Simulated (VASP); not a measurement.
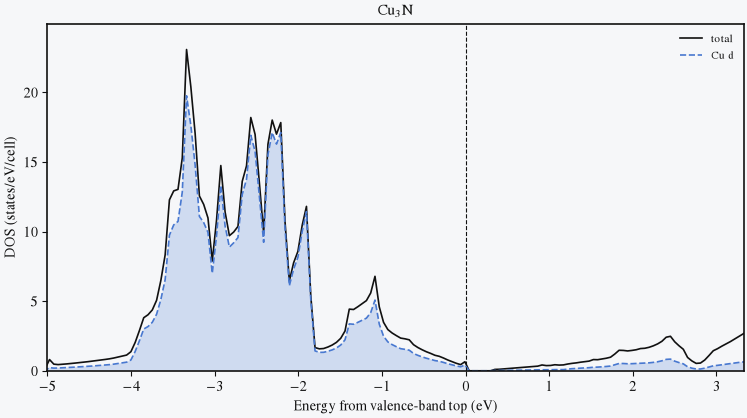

Density of states. Energies are counted from the top of the valence band. The partial curves are projected inside the PAW spheres; the rest of the total lies in parts that aren't drawn and between the spheres.

System: Cu3N, space group Pm-3m, 4 atoms in the cell.

```
Cu N
1.0
     3.77050    0.00000    0.00000
     0.00000    3.77050    0.00000
     0.00000    0.00000    3.77050
Cu N
3 1
Direct
  0.50000 0.00000 0.00000
  0.00000 0.50000 0.00000
  0.00000 0.00000 0.50000
  0.00000 0.00000 0.00000
```

Level of theory: PBE, VASP PAW PBE potentials, release 64 (Cu, N), no spin polarisation, no spin-orbit coupling, 10×10×10 k mesh in the self-consistent step, 520 eV cutoff, Methfessel-Paxton smearing of 0.1 eV; code VASP.

Metal or insulator, going by the density of states?

Answer. There is a gap; over the k points computed it is 0.33 eV.

Which states form the top of the valence band?

Answer. By projected weight, the top eV of the valence band is Cu d (74 %).

Where is the tallest peak in the window, and which states make it?

Answer. The tallest peak in the window is at −3.3 eV; by projected weight it is Cu d almost alone (inside the spheres).

The density of states was taken on a 15×15×15 mesh with the tetrahedron method. LDA, GGA and most meta-GGA functionals understate gaps. The cell was derived from a database entry in an earlier step, so it needn't be the measured one.

Run time: the VASP run behind this (4 atoms in its input) took 3.2 min of wall time on one MPI rank of Intel Xeon Platinum 8259CL (Skylake/Cascade Lake). Launch command: `mpirun -np 1 vasp_std > vasp.out`. The host was shared, so the time is rough.
